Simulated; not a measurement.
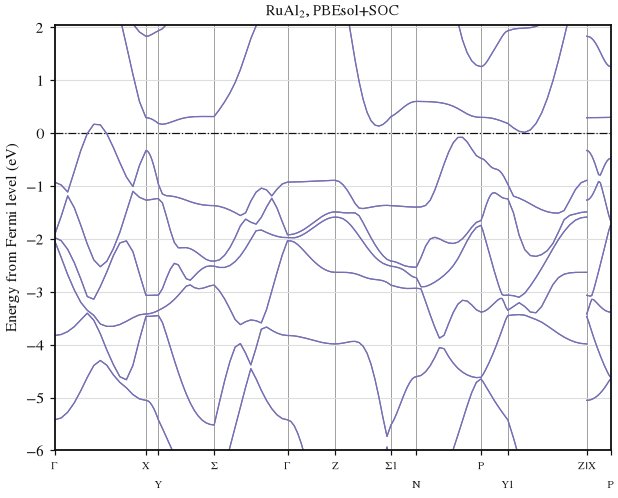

Band structure. Energies are counted from the Fermi level.

**Which Bravais lattice do the labels of the path belong to?**

A body-centred tetragonal lattice: the path Γ–X–Y–Σ–Γ–Z–Σ1–N–P–Y1–Z|X–P runs through the special points of its Brillouin zone.

Structure: RuAl2, space group I4/mmm, 3 atoms in the primitive cell; a = 3.121 Å, c = 8.444 Å (tetragonal axes).

Method: PBEsol, built-in PAW, spin-orbit coupling, no magnetisation, 12×12×12 k mesh, 420 eV cutoff, Fermi-Dirac smearing of 0.05 eV.

**Is there a gap at the Fermi level?**

A metal: bands cross the Fermi level along this path.

The PAW data sets were made with another functional. The cell comes from a database of computed structures, and whether it is the stable form of this composition wasn't checked. Bands are joined in order of energy, so crossings between the computed points show as kinks or gaps. In reduced coordinates of the cell that was run, X is (−0.5, 0.5, 0), Y is (−0.5, 0.5, −0.068), Σ is (−0.284, 0.284, −0.284), Z is (0.5, 0.5, −0.5), Σ1 is (0.284, 0.716, −0.716), N is (0, 0.5, −0.5), P is (−0.25, 0.75, −0.25) and Y1 is (0.068, 0.932, −0.5).

The PBEsol band structure with spin-orbit coupling behind this (3 atoms in its input) needed 84 s on 2 threads of AMD EPYC (Zen 3), with a peak memory of 0.67 GiB. The command was `dft run input.yaml --threads 2 --pin off --max-ram 5632MiB --backend cpu --events-out ev --progress --plain --runs-dir out`. The host was shared, so the time is rough. The program was a development build.
